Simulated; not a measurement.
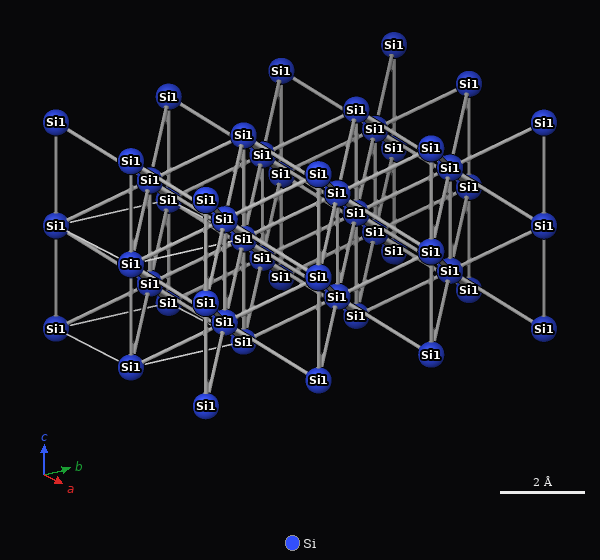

The structure as given in the input (ball-and-stick view of the cell 2 times as large as that of the calculation, set on its symmetry axes, repeated 2 × 3 × 2, seen at an oblique angle; atoms are numbered from 1 in the order of the input). Near neighbours in the crystal (not all of them lie inside the picture): Si has 10 Si at 2.64 to 2.65 Å.

# Two runs on Si

System: Si (1 atom in the cell).
Method of run A: DFT LDA, scalar-relativistic, plane waves, PAW, no spin polarisation.

The structure derives from a Materials Project entry. Text and figures count atoms from 1; the logs count them from 0 in places.

**Input file, run A**
```yaml
crystal:
  lattice:
    - [-1.62691493, 1.62691493, 1.32032985]
    - [1.62691493, -1.62691493, 1.32032985]
    - [1.62691493, 1.62691493, -1.32032985]
  atoms:
    - { symbol: Si, position: [0.0, 0.0, 0.0] }
basis:
  ecutwfc: 420
kpoints:
  mp_grid: { grid: [22, 22, 22] }
hamiltonian:
  xc: lda
scf:
  occupations: { method: gaussian, width: 0.15 }
output:
  forces: true
  stress: true
  eigenvalues: true
```

Launched with:
```bash
dft run input.yaml --threads 1 --pin off --max-ram 2560MiB --backend cpu --events-out ev --progress --plain --runs-dir out
```

Hardware: 1 thread of Intel Xeon @ 2.70GHz, 189 GiB of memory available, shared host.

**Output, shortened to warnings, some set-up lines, iterations and results (run A)**
```
Basis set: ecut = 420 eV, 273 PW (Γ)
Symmetry: 16 space group operations
k-points: 834 of 10648
Initial density: superposition of atomic densities (neutral atoms: chi_scale 0, normalization atom), corrected by the library's trained network
[...]
SCF iter   1: F=—  HF=-608.257459 eV  |F-HF|=—  |Δ(HF+E_count)|=         —  Δρ=4.09e-3  dr2=1.82e-3  ethr=1.77e-3  ⟨swp⟩=5.0  Hψ=47124  notcnv=0
SCF iter   2: F=—  HF=-608.256774 eV  |F-HF|=—  |Δ(HF+E_count)|=   6.85e-4  Δρ=1.67e-3  dr2=2.64e-4  ethr=4.55e-5  ⟨swp⟩=1.1  Hψ=11745  notcnv=0
SCF iter   3: F=—  HF=-608.256666 eV  |F-HF|=—  |Δ(HF+E_count)|=   1.08e-4  Δρ=1.46e-4  dr2=9.54e-7  ethr=6.60e-6  ⟨swp⟩=2.0  Hψ=6482  notcnv=0
SCF iter   4: F=—  HF=-608.256666 eV  |F-HF|=—  |Δ(HF+E_count)|=   3.89e-7  Δρ=1.86e-5  dr2=4.40e-8  ethr=2.39e-8  ⟨swp⟩=2.0  Hψ=6505  notcnv=0
SCF iter   5: F=-608.256666 eV  HF=-608.256666 eV  |F-HF|=1.82e-9  |Δ(HF+E_count)|=   1.67e-8  Δρ=5.45e-6  dr2=3.70e-9  ethr=1.10e-9  ⟨swp⟩=1.1  Hψ=4892  notcnv=0
SCF iter   6: F=-608.256666 eV  HF=-608.256666 eV  |F-HF|=9.09e-13  |Δ(HF+E_count)|=   1.50e-9  Δρ=1.41e-7  dr2=2.44e-12  ethr=9.26e-11  ⟨swp⟩=1.6  Hψ=16009  notcnv=0
SCF 1 converged in 6 iterations: F = -608.256666 eV  dr2 = 2.44e-12
SCF converged after 6 iterations
Free energy (F): -608.256666 eV
Harris-Foulkes:  -608.256666 eV  (|F-HF|=9.09e-13)
Internal energy: -608.251966 eV  (E = F + TS)
E sigma→0 (E₀):  -608.254316 eV
Entropy (-TS):   -0.004700 eV (-4.700 meV/atom)
Fermi energy:    10.938551 eV
--- Per-component energies (eV) ---
  E_band       = 20.582212
  E_kinetic    = 42.111314
  E_local      = 2.109230  (includes V_loc(G=0)·N_el)
  E_nonlocal   = 26.491299
  E_hartree    = 0.512291
  E_xc         = -56.110623
  E_vxc        = -48.791522  (∫ρ·V_xc dr)
  E_paw        = -485.578882  (= ΣΔE_a)
  E_vpaw       = -2.362701  (= ΣTr[D̂ρ^β])
  E_aug_tail   = 0.000006  (compensation charges beyond the density's cutoff)
  E_ewald      = -137.870934
  E_core_change = 0.084331  (= ΣΔE_core)
  E_smearing   = -0.004700  (= −TS)
  E_closure    = 0.000000  (closes the sum)
  Σ components = -608.256666   (vs F -608.256666, Δ=0.00e0)
--- Forces (eV/Å), atoms counted from 1 ---
  atom   1  Si     0.00000000    -0.00000000    -0.00000000
  max |Σ_I F_I| component: 6.90e-31 eV/Å
--- Stress (GPa, compression-positive) ---
       -0.056664      -0.000000      -0.000000
       -0.000000      -0.056664       0.000000
       -0.000000      -0.000000      -0.691795
  P = ⅓ Tr σ = -0.2684 GPa (-2.684 kbar)
```

The input of run B differs as follows (lines with − go, lines with + come):
```diff
-  mp_grid: { grid: [22, 22, 22] }
+  mp_grid: { grid: [26, 26, 26] }
+  dispersion: d4
```

What does this change do to the results?

The total energies belong to different models, so their difference says nothing on which is more stable or more accurate. The pressure goes from −0.27 to −5.13 GPa. The number of SCF iterations is the same. The irreducible k-points go from 834 to 1330. On the same kind of shared host run B took about 1.7 times as long.

**Output, shortened to warnings, some set-up lines, iterations and results (run B)**
```
Warning: the engine holds no damping parameters fitted to this dispersion correction and functional, so the run takes those fitted to pbe (hamiltonian.dispersion, under Limitations)
Basis set: ecut = 420 eV, 273 PW (Γ)
Symmetry: 16 space group operations
k-points: 1330 of 17576
Initial density: superposition of atomic densities (neutral atoms: chi_scale 0, normalization atom), corrected by the library's trained network
[...]
SCF iter   1: F=—  HF=-608.712439 eV  |F-HF|=—  |Δ(HF+E_count)|=         —  Δρ=4.08e-3  dr2=1.81e-3  ethr=1.77e-3  ⟨swp⟩=5.0  Hψ=75166  notcnv=0
SCF iter   2: F=—  HF=-608.711754 eV  |F-HF|=—  |Δ(HF+E_count)|=   6.85e-4  Δρ=1.67e-3  dr2=2.64e-4  ethr=4.54e-5  ⟨swp⟩=1.1  Hψ=18742  notcnv=0
SCF iter   3: F=—  HF=-608.711645 eV  |F-HF|=—  |Δ(HF+E_count)|=   1.09e-4  Δρ=1.45e-4  dr2=9.36e-7  ethr=6.60e-6  ⟨swp⟩=2.0  Hψ=10342  notcnv=0
SCF iter   4: F=—  HF=-608.711645 eV  |F-HF|=—  |Δ(HF+E_count)|=   6.15e-7  Δρ=1.84e-5  dr2=4.37e-8  ethr=2.34e-8  ⟨swp⟩=2.0  Hψ=10373  notcnv=0
SCF iter   5: F=-608.711645 eV  HF=-608.711645 eV  |F-HF|=1.69e-9  |Δ(HF+E_count)|=   1.71e-8  Δρ=5.22e-6  dr2=3.41e-9  ethr=1.09e-9  ⟨swp⟩=1.3  Hψ=8204  notcnv=0
SCF iter   6: F=-608.711645 eV  HF=-608.711645 eV  |F-HF|=9.09e-13  |Δ(HF+E_count)|=   1.39e-9  Δρ=1.34e-7  dr2=2.19e-12  ethr=8.53e-11  ⟨swp⟩=1.6  Hψ=25493  notcnv=0
SCF 1 converged in 6 iterations: F = -608.711645 eV  dr2 = 2.19e-12
SCF converged after 6 iterations
Free energy (F): -608.711645 eV
Harris-Foulkes:  -608.711645 eV  (|F-HF|=9.09e-13)
Internal energy: -608.707027 eV  (E = F + TS)
E sigma→0 (E₀):  -608.709336 eV
Entropy (-TS):   -0.004618 eV (-4.618 meV/atom)
Fermi energy:    10.912453 eV
--- Per-component energies (eV) ---
  E_band       = 20.583768
  E_kinetic    = 42.112808
  E_local      = 2.108908  (includes V_loc(G=0)·N_el)
  E_nonlocal   = 26.491556
  E_hartree    = 0.512381
  E_xc         = -56.110646
  E_vxc        = -48.791539  (∫ρ·V_xc dr)
  E_paw        = -485.578918  (= ΣΔE_a)
  E_vpaw       = -2.362735  (= ΣTr[D̂ρ^β])
  E_aug_tail   = 0.000006  (compensation charges beyond the density's cutoff)
  E_ewald      = -137.870934
  E_disp       = -0.456519  (pairwise vdW)
  E_core_change = 0.084331  (= ΣΔE_core)
  E_smearing   = -0.004618  (= −TS)
  E_closure    = 0.000000  (closes the sum)
  Σ components = -608.711645   (vs F -608.711645, Δ=0.00e0)
--- Forces (eV/Å), atoms counted from 1 ---
  atom   1  Si     0.00000000    -0.00000000    -0.00000000
  max |Σ_I F_I| component: 6.90e-31 eV/Å
--- Stress (GPa, compression-positive) ---
       -4.681654      -0.000000      -0.000000
       -0.000000      -4.681654       0.000000
       -0.000000       0.000000      -6.017817
  P = ⅓ Tr σ = -5.1270 GPa (-51.270 kbar)
```

**The two runs side by side**

| quantity | run A | run B |
| --- | --- | --- |
| outcome | converged | converged |
| free energy per atom (eV) | −608.2567 | −608.7116 |
| energy per atom, smearing taken to zero (eV) | −608.2543 | −608.7093 |
| gap on the mesh (eV) | 0.00 | 0.00 |
| pressure (GPa) | −0.27 | −5.13 |
| largest force (eV/Å) | 0.000 | 0.000 |
| SCF iterations | 6 | 6 |
| irreducible k-points | 834 | 1330 |
| plane waves at Γ | 273 | 273 |
| wall time (shared host) | 7.7 s | 13 s |

For run B: Warnings: the dispersion correction has no parameters fitted for this combination and takes those fitted for PBE. The cell is under a tension of 5.1 GPa at this level, so it is not at its equilibrium volume.
